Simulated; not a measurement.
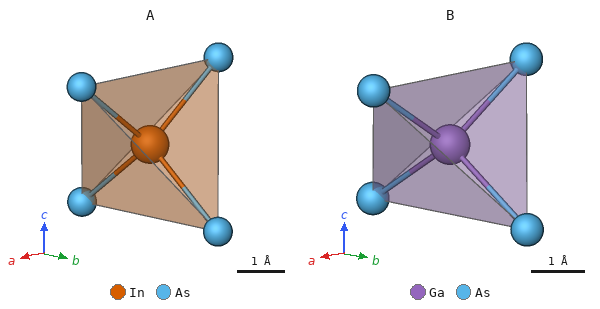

Coordination polyhedra in InGaAs₂ (P-4m2). Continuous shape measures are computed against ideal polyhedra (0 is ideal; above about 3 the distortion is strong). Origin: the end point of a relaxation with DFT, r2SCAN, plane waves, PAW.

**Name each polyhedron.**

A. InAs4: a slightly distorted tetrahedron (coordination number 4, S = 0.16; next best see-saw, S = 9.1); mean bond 2.62 Å.
B. GaAs4: a slightly distorted tetrahedron (coordination number 4, S = 0.13; next best see-saw, S = 8.4); mean bond 2.48 Å.

Timing: a run of the r2SCAN relaxation behind this (4 atoms in its input) took 53 s (wall time) on 2 threads of Arm Neoverse V1, with a peak memory of 0.58 GiB. The host was shared, and the program was a development build.
